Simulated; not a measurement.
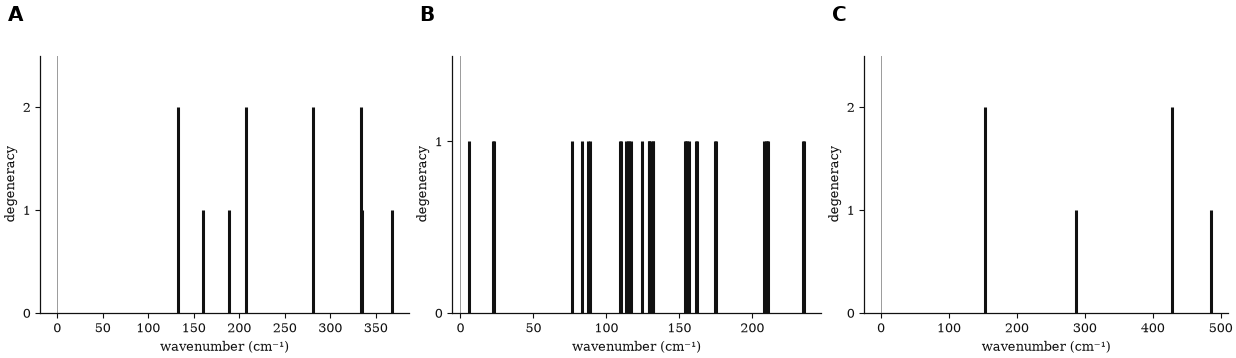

Each panel shows the zone-centre optical phonon frequencies (the three acoustic modes are left out) for one of these solids: Al₃Cu₂, P-3m1 (No. 164), 14.2 Å³/atom; Te₂W, Pmn2_1 (No. 31), 25.5 Å³/atom; Ti₂O, P-3m1 (No. 164), 12.1 Å³/atom.

How it was computed, with an electronic-structure code: harmonic phonon frequencies at the zone centre with atoms at rest in the given cell, without the long-range term of polar modes, the three translations left out, imaginary frequencies are negative; plane waves with PAW datasets, Γ-centred k mesh. Level: PBEsol, no spin polarisation.

> Which panel belongs to which solid?

A is Al₃Cu₂ (modes from 132.3 to 367.8 cm⁻¹); B is Te₂W (modes from 6.0 to 235.4 cm⁻¹); C is Ti₂O (modes from 152.5 to 486.4 cm⁻¹).

For Al₃Cu₂, limits of the calculation: metal sensitive to the k mesh.

For Te₂W, limits of the calculation: metal sensitive to the k mesh.

For Ti₂O, limits of the calculation: metal sensitive to the k mesh; no spin polarisation, a magnetic state may lie lower.

Timing: 3 timed runs behind this (PBEsol phonon) took 3.1 to 18 min of wall time each, on 1 to 4 threads of various Arm Neoverse and Intel Xeon processors. The hosts were shared, and the program was a development build.
